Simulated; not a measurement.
**SiO₂: a changed input and its effect**

System: SiO₂ (P3₁21, 9 atoms in the cell).
Method of run A: DFT PBE, scalar-relativistic, plane waves, PAW, no spin polarisation.

The structure derives from a Materials Project entry. Text and figures count atoms from 1; the logs count them from 0 in places.

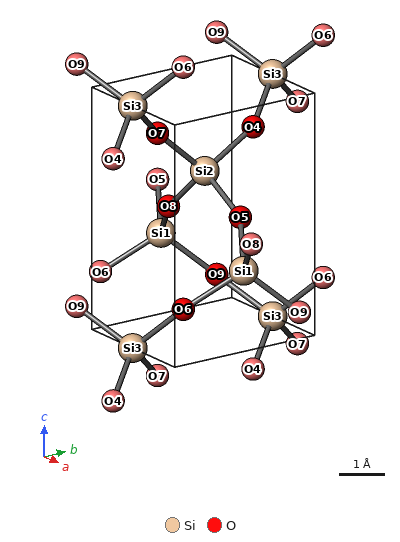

**Figure 1.** The structure (ball-and-stick view of the cell of the calculation, seen slightly off an axis; neighbours outside the cell are drawn fainter; atoms are numbered from 1 in the order of the input). An atom can appear more than once, as a periodic image.

**Input, run A**
```yaml
crystal:
  lattice:
    - [5.1053779174, 0.0, 0.0]
    - [-2.5526889587, 4.4213869724, 0.0]
    - [0.0, 0.0, 5.5850468291]
  atoms:
    - { symbol: Si, position: [0.0, 0.4931630159, 0.3333333333] }
    - { symbol: Si, position: [0.5068369841, 0.5068369841, 0.6666666667] }
    - { symbol: Si, position: [0.4931630159, 0.0, 0.0] }
    - { symbol: O, position: [0.5839605937, 0.8065749432, 0.8213918127] }
    - { symbol: O, position: [0.8065749432, 0.5839605937, 0.5119415207] }
    - { symbol: O, position: [0.7773856504, 0.1934250568, 0.1786081873] }
    - { symbol: O, position: [0.4160394063, 0.2226143496, 0.845274854] }
    - { symbol: O, position: [0.2226143496, 0.4160394063, 0.4880584793] }
    - { symbol: O, position: [0.1934250568, 0.7773856504, 0.154725146] }
basis:
  ecutwfc: 420
kpoints:
  mp_grid: { grid: [6, 6, 4] }
hamiltonian:
  xc: pbe
scf:
  occupations: { method: gaussian, width: 0.05 }
output:
  forces: true
  stress: true
  eigenvalues: true
```

Command:
```bash
dft run input.yaml --threads 2 --pin off --max-ram 5120MiB --backend cpu --events-out ev --progress --plain --runs-dir out
```

Hardware: 2 threads of Arm Neoverse V2, 24 GiB of memory available, shared host.

**Output, shortened to warnings, some set-up lines, iterations and results (run A)**
```
Basis set: ecut = 420 eV, 2485 PW (Γ), exchange–correlation on 72×72×80 points (8 copies of the dense FFT grid, shifted against one another)
Symmetry: 6 space group operations
k-points: 24 of 144 (time reversal used)
Initial density: superposition of atomic densities (neutral atoms: chi_scale 0, normalization atom), corrected by the library's trained network
[...]
SCF iter   1: F=—  HF=-5322.194389 eV  |F-HF|=—  |Δ(HF+E_count)|=         —  Δρ=1.73e-3  dr2=2.42e-3  ethr=1.77e-3  ⟨swp⟩=6.5  Hψ=4280  notcnv=0  defer=20
SCF iter   2: F=—  HF=-5322.196107 eV  |F-HF|=—  |Δ(HF+E_count)|=   1.72e-3  Δρ=5.92e-4  dr2=1.87e-4  ethr=5.03e-6  ⟨swp⟩=2.2  Hψ=1517  notcnv=0  defer=30
SCF iter   3: F=—  HF=-5322.196492 eV  |F-HF|=—  |Δ(HF+E_count)|=   3.85e-4  Δρ=2.51e-4  dr2=4.74e-5  ethr=3.89e-7  ⟨swp⟩=2.9  Hψ=1437  notcnv=0  defer=13
SCF iter   4: F=—  HF=-5322.196608 eV  |F-HF|=—  |Δ(HF+E_count)|=   1.16e-4  Δρ=4.23e-5  dr2=2.13e-6  ethr=9.87e-8  ⟨swp⟩=2.0  Hψ=1177  notcnv=0  defer=13
SCF iter   5: F=—  HF=-5322.196610 eV  |F-HF|=—  |Δ(HF+E_count)|=   2.14e-6  Δρ=8.70e-6  dr2=1.53e-7  ethr=4.44e-9  ⟨swp⟩=3.0  Hψ=1514  notcnv=0  defer=13
SCF iter   6: F=-5322.196610 eV  HF=-5322.196610 eV  |F-HF|=7.82e-9  |Δ(HF+E_count)|=   2.15e-7  Δρ=1.81e-6  dr2=6.01e-9  ethr=2.08e-10  ⟨swp⟩=9.1  Hψ=3349  notcnv=0
SCF 1 converged in 6 iterations: F = -5322.196610 eV  dr2 = 6.01e-9
SCF converged after 6 iterations
Free energy (F): -5322.196610 eV
Harris-Foulkes:  -5322.196610 eV  (|F-HF|=7.82e-9)
Internal energy: -5322.196610 eV  (E = F + TS)
E sigma→0 (E₀):  -5322.196610 eV
Fermi energy:    4.401264 eV
--- Per-component energies (eV) ---
  E_band       = -249.614866
  E_kinetic    = 1203.700077
  E_local      = -3184.784126  (includes V_loc(G=0)·N_el)
  E_nonlocal   = 359.172735
  E_hartree    = 1155.536434
  E_xc         = -611.248231
  E_vxc        = -709.291561  (∫ρ·V_xc dr)
  E_paw        = -2493.465094  (= ΣΔE_a)
  E_vpaw       = -229.500702  (= ΣTr[D̂ρ^β])
  E_aug_tail   = 0.015525  (compensation charges beyond the density's cutoff)
  E_ewald      = -1751.123931
  E_smearing   = -0.000000  (= −TS)
  E_closure    = 0.000000  (closes the sum)
  Σ components = -5322.196610   (vs F -5322.196610, Δ=0.00e0)
--- Forces (eV/Å), atoms counted from 1 ---
  atom   1  Si     0.00454692    -0.00787549    -0.00000000
  atom   2  Si     0.00454692     0.00787549     0.00000000
  atom   3  Si    -0.00909383     0.00000000     0.00000000
  atom   4  O     -0.02644942    -0.00740116    -0.00344679
  atom   5  O      0.00681512    -0.02660645     0.00344679
  atom   6  O     -0.02644942     0.00740116     0.00344679
  atom   7  O      0.01963430     0.01920529     0.00344679
  atom   8  O      0.00681512     0.02660645    -0.00344679
  atom   9  O      0.01963430    -0.01920529    -0.00344679
  max |Σ_I F_I| component: 8.41e-17 eV/Å
--- Stress (GPa, compression-positive) ---
       -0.723328       0.000000      -0.000000
        0.000000      -0.723328      -0.000000
       -0.000000       0.000000      -0.714590
  P = ⅓ Tr σ = -0.7204 GPa (-7.204 kbar)
```

The input of run B differs as follows (lines with − go, lines with + come):
```diff
+  dispersion: d3bj
+  n_extra_bands: 8
```

Predict how the results change.

The total energies belong to different models, so their difference says nothing on which is more stable or more accurate. The pressure goes from −0.72 to −2.38 GPa. The dispersion correction adds attraction between all atoms, which pulls the cell inwards and lowers the pressure. The number of SCF iterations is the same.

**Output, shortened to warnings, some set-up lines, iterations and results (run B)**
```
Basis set: ecut = 420 eV, 2485 PW (Γ), exchange–correlation on 72×72×80 points (8 copies of the dense FFT grid, shifted against one another)
Symmetry: 6 space group operations
k-points: 24 of 144 (time reversal used)
Initial density: superposition of atomic densities (neutral atoms: chi_scale 0, normalization atom), corrected by the library's trained network
[...]
SCF iter   1: F=—  HF=-5323.323735 eV  |F-HF|=—  |Δ(HF+E_count)|=         —  Δρ=1.74e-3  dr2=2.47e-3  ethr=1.77e-3  ⟨swp⟩=6.9  Hψ=4281  notcnv=0  defer=11
SCF iter   2: F=—  HF=-5323.325184 eV  |F-HF|=—  |Δ(HF+E_count)|=   1.45e-3  Δρ=5.99e-4  dr2=1.91e-4  ethr=5.15e-6  ⟨swp⟩=2.1  Hψ=1469  notcnv=0  defer=20
SCF iter   3: F=—  HF=-5323.325558 eV  |F-HF|=—  |Δ(HF+E_count)|=   3.75e-4  Δρ=2.58e-4  dr2=4.93e-5  ethr=3.98e-7  ⟨swp⟩=2.8  Hψ=1370  notcnv=0  defer=20
SCF iter   4: F=—  HF=-5323.325683 eV  |F-HF|=—  |Δ(HF+E_count)|=   1.25e-4  Δρ=4.06e-5  dr2=2.15e-6  ethr=1.03e-7  ⟨swp⟩=2.0  Hψ=1157  notcnv=0  defer=20
SCF iter   5: F=—  HF=-5323.325685 eV  |F-HF|=—  |Δ(HF+E_count)|=   2.24e-6  Δρ=8.24e-6  dr2=1.35e-7  ethr=4.48e-9  ⟨swp⟩=3.0  Hψ=1513  notcnv=0  defer=20
SCF iter   6: F=-5323.325685 eV  HF=-5323.325685 eV  |F-HF|=6.80e-9  |Δ(HF+E_count)|=   1.80e-7  Δρ=1.69e-6  dr2=5.27e-9  ethr=2.08e-10  ⟨swp⟩=10.8  Hψ=3410  notcnv=0
SCF 1 converged in 6 iterations: F = -5323.325685 eV  dr2 = 5.27e-9
SCF converged after 6 iterations
Free energy (F): -5323.325685 eV
Harris-Foulkes:  -5323.325685 eV  (|F-HF|=6.80e-9)
Internal energy: -5323.325685 eV  (E = F + TS)
E sigma→0 (E₀):  -5323.325685 eV
Fermi energy:    4.401262 eV
--- Per-component energies (eV) ---
  E_band       = -249.614940
  E_kinetic    = 1203.700091
  E_local      = -3184.784174  (includes V_loc(G=0)·N_el)
  E_nonlocal   = 359.172746
  E_hartree    = 1155.536464
  E_xc         = -611.248234
  E_vxc        = -709.291565  (∫ρ·V_xc dr)
  E_paw        = -2493.465097  (= ΣΔE_a)
  E_vpaw       = -229.500701  (= ΣTr[D̂ρ^β])
  E_aug_tail   = 0.015525  (compensation charges beyond the density's cutoff)
  E_ewald      = -1751.123931
  E_disp       = -1.129075  (pairwise vdW)
  E_smearing   = -0.000000  (= −TS)
  E_closure    = -0.000000  (closes the sum)
  Σ components = -5323.325685   (vs F -5323.325685, Δ=0.00e0)
--- Forces (eV/Å), atoms counted from 1 ---
  atom   1  Si     0.00494934    -0.00857251    -0.00000000
  atom   2  Si     0.00494934     0.00857251     0.00000000
  atom   3  Si    -0.00989868     0.00000000     0.00000000
  atom   4  O     -0.02338595    -0.00432549    -0.00463817
  atom   5  O      0.00794699    -0.02241557     0.00463817
  atom   6  O     -0.02338595     0.00432549     0.00463817
  atom   7  O      0.01543896     0.01809008     0.00463817
  atom   8  O      0.00794699     0.02241557    -0.00463817
  atom   9  O      0.01543896    -0.01809008    -0.00463817
  max |Σ_I F_I| component: 5.03e-17 eV/Å
--- Stress (GPa, compression-positive) ---
       -2.378587      -0.000000      -0.000000
        0.000000      -2.378587       0.000000
       -0.000000       0.000000      -2.383334
  P = ⅓ Tr σ = -2.3802 GPa (-23.802 kbar)
```

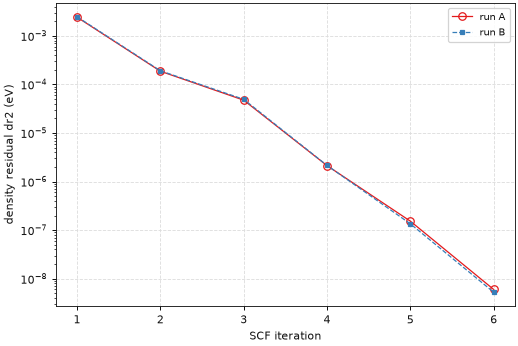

**Figure 2.** Convergence of the two runs: density residual dr2 against the SCF iteration. Run A takes 6 iterations in all, and run B takes 6.

**The two runs side by side**

```tsv
quantity	run A	run B
outcome	converged	converged
free energy per atom (eV)	−591.3552	−591.4806
gap on the mesh (eV)	5.54	5.54
pressure (GPa)	−0.72	−2.38
largest force (eV/Å)	0.028	0.024
SCF iterations	6	6
irreducible k-points	24	24
plane waves at Γ	2485	2485
wall time (shared host)	4 s	4.1 s
```
